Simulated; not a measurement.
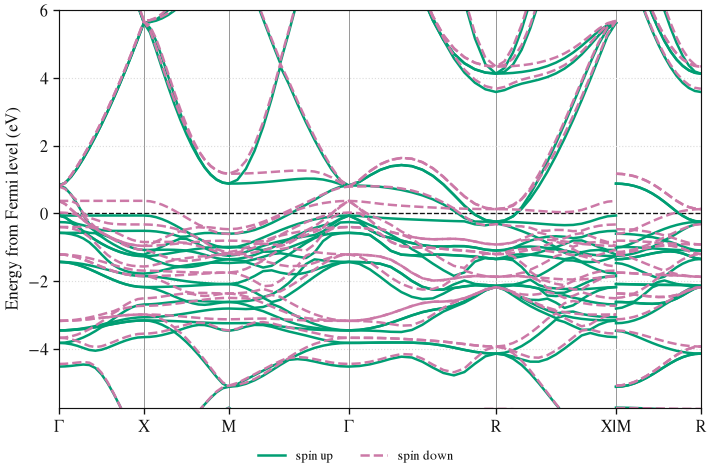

Band structure of Ni3Al, space group Pm-3m, 4 atoms in the cell (cubic a = 3.523 Å). Computed with an electronic-structure code: PBE, built-in PAW, collinear spin, ferromagnetic start, no spin-orbit coupling, 8×8×8 k mesh, 420 eV cutoff, Fermi-Dirac smearing of 0.05 eV. Energies are counted from the Fermi level.

A metal: bands cross the Fermi level along this path. Bands cross the Fermi level on every line of the path.

The run ends ferromagnetic, with 0.70 μB a cell. The magnetic state is the one that this start led to; another may lie lower. The cell is at 7 GPa in this functional. The cell is a database's computed one.

Run time: the PBE band structure behind this took 6.3 s (wall time) on 2 threads of Intel Xeon Platinum 8488C (Sapphire Rapids). Shared host; development build.
